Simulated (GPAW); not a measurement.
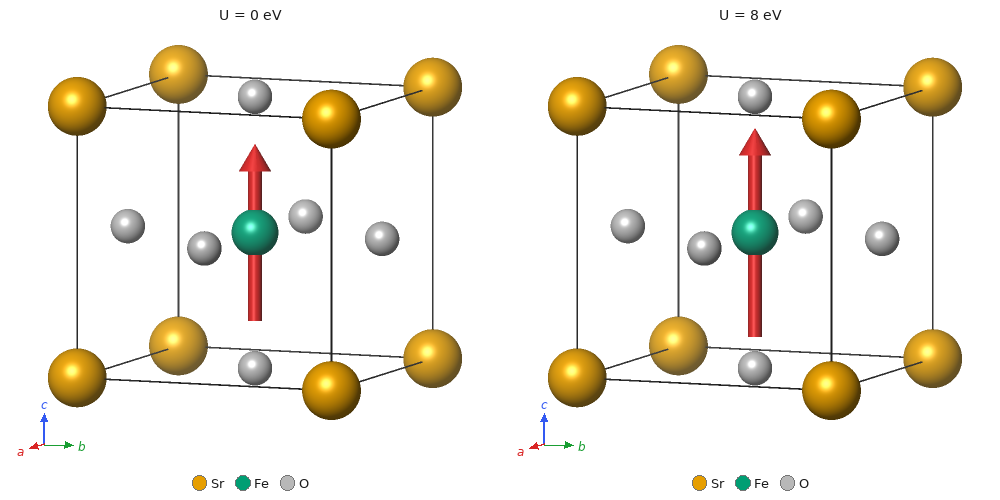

SrFeO3, cubic perovskite, space group Pm-3m (No. 221), a = 3.829 Å, b = 3.829 Å, c = 3.829 Å, α = 90.00°, β = 90.00°, γ = 90.00°. The run's cell of 5 atoms at the smallest and the largest U, with site moments above 0.25 μB as arrows (red up, blue down). The cell is a structure listed in the Materials Project.

One fixed geometry was run with a growing Hubbard U on Fe d. Alike in all runs: GPAW 26.7.0; functional PBEsol; potentials PAW data sets generated in the run's folder for this functional; cutoff 800 eV; k mesh 5 × 5 × 5 on the run's cell of 5 atoms; occupations fermi-dirac, width 0.05 eV; collinear spin, ferromagnetic start; no spin-orbit coupling.

| U (eV) | gap (eV) | mean size of the moment on Fe (μB) | pressure (GPa) |
| --- | --- | --- | --- |
| 0 | metal | 2.60 | -4.7 |
| 2 | metal | 3.35 | 0.4 |
| 3 | metal | 3.60 | 2.5 |
| 4 | metal | 3.75 | 4.0 |
| 5 | ? | ? | ? |
| 6 | metal | 3.99 | 7.2 |
| 8 | metal | 4.18 | 10.2 |

Question: Fill in the row that is left out.

Answer: At U = 5 eV the run gave no gap, 3.88 μB on Fe and a pressure of 5.7 GPa. A straight line between the neighbouring rows gives 3.87 μB, which is close.

Total energies at different U can't be compared. Each run keeps the state that it reached from its start, which need not be the lowest.

Caveat: a cell with one magnetic atom can't hold antiferromagnetic order, which such compounds often take.

Wall-clock times with 5 atoms in the input: PBEsol single point, 39 s; PBEsol+U single point (6 runs), 38 to 42 s each. They ran on one thread of Arm Neoverse V2. The times give a sense of scale, and aren't a controlled comparison. The hosts were shared with other jobs.
